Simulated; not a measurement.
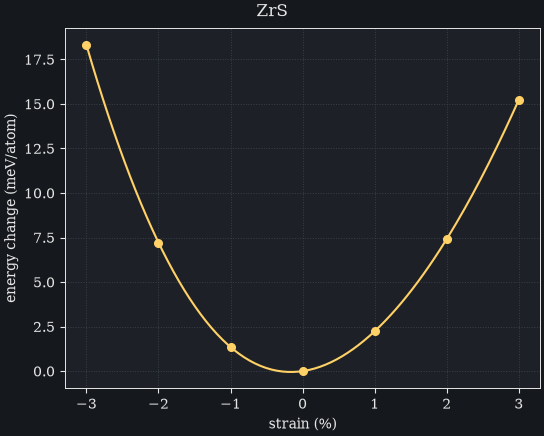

The picture above shows the energy change against strain for ZrS, space group Fm-3m (No. 225).

Structure:
```xyz
4
Lattice="2.5831 2.5831 0.0000 -2.5831 2.5831 0.0000 0.0000 0.0000 5.1662" Properties=species:S:1:pos:R:3 pbc="T T T"
Zr    0.0000    0.0000    0.0000
Zr    0.0000    2.5831    2.5831
S     0.0000    2.5831    0.0000
S     0.0000    0.0000    2.5831
```

How it was computed, with an electronic-structure code: energy, stress and cell of a relaxed crystal along a series of strains, atoms and what the cell freedom names relaxed within the symmetry; stress is positive in compression; plane waves with PAW datasets, Γ-centred k mesh; energies extrapolated to zero smearing. Level: PBEsol, no spin polarisation.

| setting | value |
| --- | --- |
| wave cutoff | 420 eV |
| k mesh | 14×14×10 |
| occupations | Gaussian |
| smearing width | 0.1 eV |
| strain kind | stretch along c with a and b held |
| cell freedom | cell held, only c stretched |

From this curve and the settings, what does the calculation give for the c/a, stress xx and stress zz at the same points?

The c/a rises from 1.3718 at strain −3 % to 1.4566 at 3 %. The stress xx falls from 1.34 GPa at strain −3 % to −1.48 GPa at 3 %, and changes sign near 0 %. The stress zz falls from 12.93 GPa at strain −3 % to −8.42 GPa at 3 %, and changes sign near 0 %.

```tsv
strain (%)	c/a	stress xx (GPa)	stress zz (GPa)
-3	1.3718	1.34	12.93
-2	1.3859	0.98	7.82
-1	1.4001	0.61	3.32
0	1.4142	0.15	-0.43
1	1.4284	-0.41	-3.48
2	1.4425	-0.97	-6.10
3	1.4566	-1.48	-8.42
```

Limits of the calculation: given cell holds a small stress on this mesh.

Time and hardware: 7 timed runs behind this (PBEsol single point; inputs of 4 atoms) needed 18 to 25 s of wall time each (median 19 s), on one thread of Arm Neoverse V1 or Arm Neoverse V2. Launch command: `dft run input.yaml --threads 1 --pin off --max-ram 2560MiB --backend cpu --events-out ev --progress --plain --runs-dir out`. The hosts were shared, and the program was a development build.
